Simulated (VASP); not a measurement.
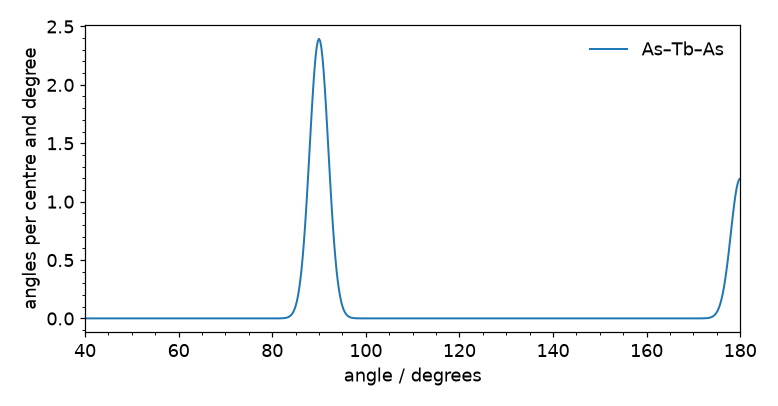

Bond-angle distributions computed from the structure of TbAs; each angle is a Gaussian of σ = 2.0°. Bonds counted: As–Tb up to 3.73 Å. It is based on an entry of the Crystallography Open Database, as set up for an electronic-structure calculation.

Question: Where do the angles cluster?

Answer: As–Tb–As: 90° (12 per centre); 180° (3 per centre)

Question: What coordination geometry do the angles point to, counting the bonds named above alone?

Answer: Tb has 6 As neighbours in an octahedral arrangement.

The structure has space group Fm-3m (No. 225); other forms of this composition would give other results.

Run time: the PBE single point behind this (2 atoms in its input) needed 1.8 min of wall time on one MPI rank of AMD EPYC 9R45 (Zen 5). The host was shared with other jobs, which can slow a run.
